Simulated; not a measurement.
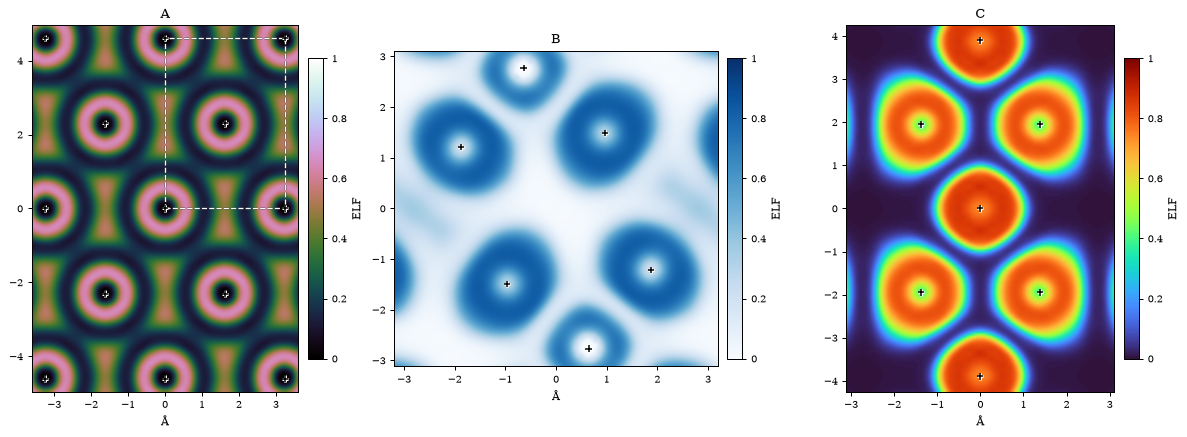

The ELF of 3 systems, each on a plane through atoms (crosses mark nuclei in the plane).

Method: DFT PBE, scalar-relativistic, plane waves, PAW.

System 1: WO$_{2}$, the (111) plane of the conventional cell. Space group P4₂/mnm.

```xyz
6
Lattice="4.9967 0.0000 0.0000 0.0000 4.9967 0.0000 0.0000 0.0000 2.7000" Properties=species:S:1:pos:R:3 pbc="T T T"
W     0.0000    0.0000    0.0000
W     2.4983    2.4983    1.3500
O     1.4013    1.4013    0.0000
O     1.0970    3.8996    1.3500
O     3.5954    3.5954    0.0000
O     3.8996    1.0970    1.3500
```

System 2: Ti, the (101) plane of the conventional cell. Space group Im-3m; computed without spin polarisation.

```
CELL_PARAMETERS angstrom
3.25551 0.00000 0.00000
0.00000 3.25551 0.00000
0.00000 0.00000 3.25551
ATOMIC_POSITIONS crystal
Ti 0.00000 0.00000 0.00000
Ti 0.50000 0.50000 0.50000
```

System 3: CaF$_{2}$, the (110) plane of the conventional cell. Space group Fm-3m.

Q: Match each panel to its system.

A: Panel A is system 2, Ti: the plane holds Ti. Ti–Ti (2.82 Å): the ELF is about 0.15 at the midpoint (no shared electron pair shows on this line). Panel B is system 1, WO$_{2}$: the plane holds W and O. W–O (1.98 Å): the ELF peaks at about 0.85 in the valence shell of O, 0.6 Å from its nucleus, and drops to about 0.20 between the two atoms. Panel C is system 3, CaF$_{2}$: the plane holds Ca and F. Ca–F (2.39 Å): the ELF is about 0.05 at the midpoint (a closed-shell, largely ionic contact).

Cost: 3 timed runs behind this (PBE cell relaxation) needed 2.6 to 89 s of wall time each, on 1 to 4 threads of Arm Neoverse V1. Launch command of the longest: `dft run input.yaml --threads 1 --pin off --max-ram 2560MiB --backend cpu --events-out ev --progress --plain --runs-dir out`. The hosts were shared, so the times are rough. The program was a development build.
